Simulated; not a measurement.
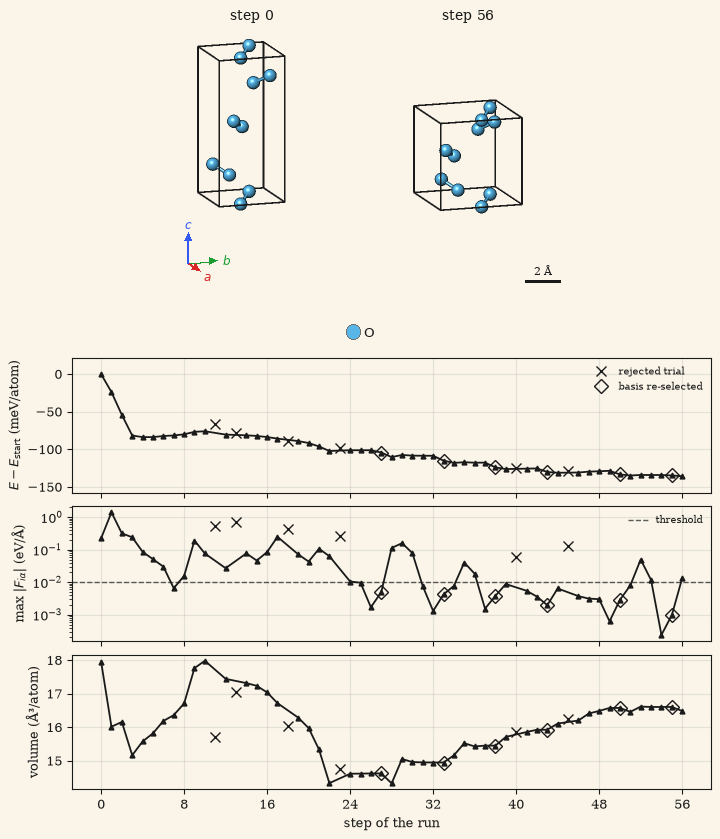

First and last geometry of a relaxation of crystalline O (built on the database_92 type), with the history of the run. Style: ball-and-stick. Shown: the cell of the calculation, slightly off an axis.

Case: structure listed in a database for this formula (P4_12_12, No. 92).

These are results of DFT PBE, scalar-relativistic, plane waves, PAW, not measurements. Set-up: plane-wave cutoff 420 eV; k-point mesh 10 × 10 × 4; occupations gaussian; smearing width 0.1 eV; no spin polarisation; cell and atoms relaxed; force threshold 0.01 eV/Å; at most 80 steps.

What do the curves and the structures tell?

The run was cut off at its time limit before the relaxation converged, so the last structure is only a point on the way. The largest moves relative to the cell, 0.91 Å, are those of O atoms. The volume changes by −8.2 %, with a = b 4.044 → 5.029 Å (+24.4 %), c 8.783 → 5.214 Å (−40.6 %). The space group stays P4_12_12 (No. 92). Over 44 accepted moves (56 points after the start) the energy falls by 136 meV per atom. Largest force component: 0.22 eV/Å at the start, 0.013 eV/Å at the end. Pressure: −2.23 GPa at the start and 0.04 GPa at the end. The line search rejected the trial steps at points 11, 13, 18, 23, 40, 45 of the run, counted from 0. At 6 points the geometry stayed and the basis and grid were re-selected for the new cell (energy shift of 6.5 meV per atom at most each time).

Cost: the PBE cell relaxation behind this (8 atoms in its input) was stopped at its time limit after 14 min of wall time on one thread (processor not recorded). The program was a development build.
